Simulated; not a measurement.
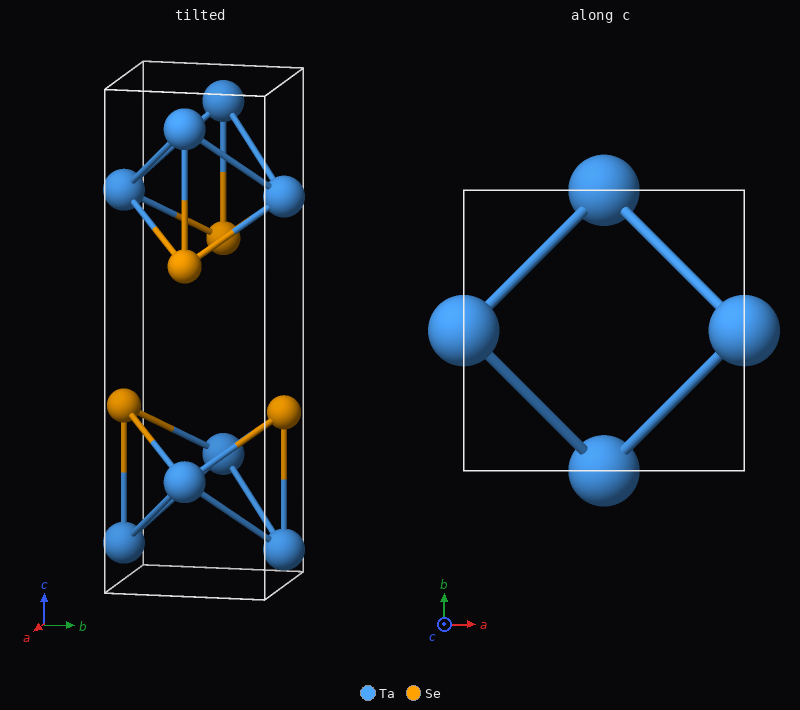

This ball-and-stick model is shown slightly off an axis and along the c axis. Thin lines show the conventional unit cell, with boundary atoms drawn in all their periodic places.

Ta2Se, space group P4/nmm (No. 129), a = 3.392 Å, b = 3.392 Å, c = 10.536 Å, α = 90.00°, β = 90.00°, γ = 90.00°. Source of the structure: a structure as deposited in the Crystallography Open Database. Earlier steps of the study, as a rule a relaxation of our own, may have changed the cell and positions, so they can lie some per cent off the listed ones. A calculation with the program used it as input.

This one geometry was computed with an electronic-structure code (DFT, plane waves, PAW) at four levels of theory: LDA, PBEsol, r2SCAN and PBE with spin-orbit coupling.

Which level gives the highest pressure at this volume, and what does that say about its equilibrium volume?

Answer. Highest: PBE with spin-orbit coupling (0.0 GPa), which points to the largest equilibrium volume. Lowest, with the smallest volume: LDA (-8.8 GPa). Levels within 0.5 GPa of each other can't be told apart.

How does the band gap change with the level of theory?

Answer. All levels give a metal.

Collect the results in a table.

Answer.
| level | cutoff (eV) | k-mesh of the run's cell | gap (eV) | pressure (GPa) | absolute moment (μB/atom) |
| --- | --- | --- | --- | --- | --- |
| LDA | 420 | 8×8×4 | metal | -8.8 | 0.00 |
| PBEsol | 420 | 8×8×4 | metal | -5.3 | 0.00 |
| r2SCAN | 500 | 8×8×4 | metal | -2.4 | 0.00 |
| PBE with spin-orbit coupling | 420 | 8×8×4 | metal | 0.0 | 0.00 |

Gaps are taken on the k-mesh, the band path or extra points of each run.

Wall-clock times with 6 atoms in the input: PBEsol single point, 7.7 s; LDA single point, 7.7 s; r2SCAN single point, 47 s; PBE single point with spin-orbit coupling, 1.7 min. They ran on 4 threads of Arm Neoverse V2. Launch command: `dft run input.yaml --threads 4 --pin off --max-ram 7168MiB --backend cpu --events-out ev --progress --plain --runs-dir out`. The times give a sense of scale, and aren't a controlled comparison. The hosts were shared, and the program was a development build.
